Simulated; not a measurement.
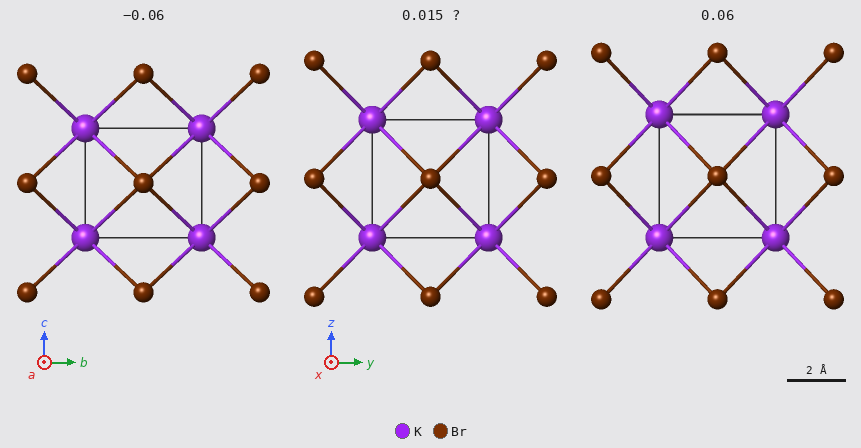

Solid KBr (Pm-3m): the cell is strained along z alone, with the atoms kept at their fractional coordinates. x, y and z are the Cartesian axes of the input. A ball-and-stick model of the cell of the calculation, seen along the a axis.

The calculation used DFT PBE, scalar-relativistic, plane waves, PAW. Settings: plane-wave cutoff 420 eV; k-point mesh 6 × 6 × 6; occupations gaussian; smearing width 0.05 eV; no spin polarisation. Energies (free energies at the smearing named) are counted from the cell as listed in its source, which wasn't relaxed.

| strain | energy change (meV/atom) |
| --- | --- |
| −0.0600 | 15.6 |
| −0.0450 | 8.4 |
| −0.0300 | 3.5 |
| −0.0150 | 0.8 |
| 0.0000 | 0.0 |
| 0.0150 | ? |
| 0.0300 | 3.8 |
| 0.0450 | 8.1 |
| 0.0525 | 10.8 |
| 0.0600 | 13.8 |

> One row is withheld. What is its energy?

A straight line between the two neighbours gives 1.9 meV/atom. A cubic through the four nearest rows (−0.0150, 0.0000, 0.0300, 0.0450) gives, with Lagrange weights, (−0.1667)(0.8) + (0.6667)(0.0) + (0.6667)(3.8) + (−0.1667)(8.1) = 1.0 meV/atom. The calculation gives 1.0 meV/atom, so the cubic is right to the digits shown and the straight line 0.9 meV/atom too high, as the curve bends upwards here.

The whole profile:

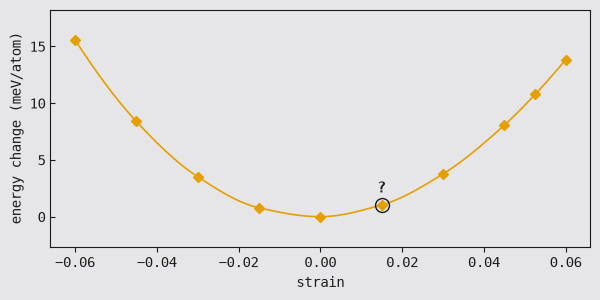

Run times: 10 of the runs behind this (PBE single point; inputs of 2 atoms) took 0.57 to 1.2 s of wall time each (median 0.91 s), on one thread (processor not recorded). Launch command: `dft run input.yaml --threads 1 --pin off --max-ram 1228MiB --backend cpu --events-out ev --progress --plain --runs-dir out`. The program was a development build.
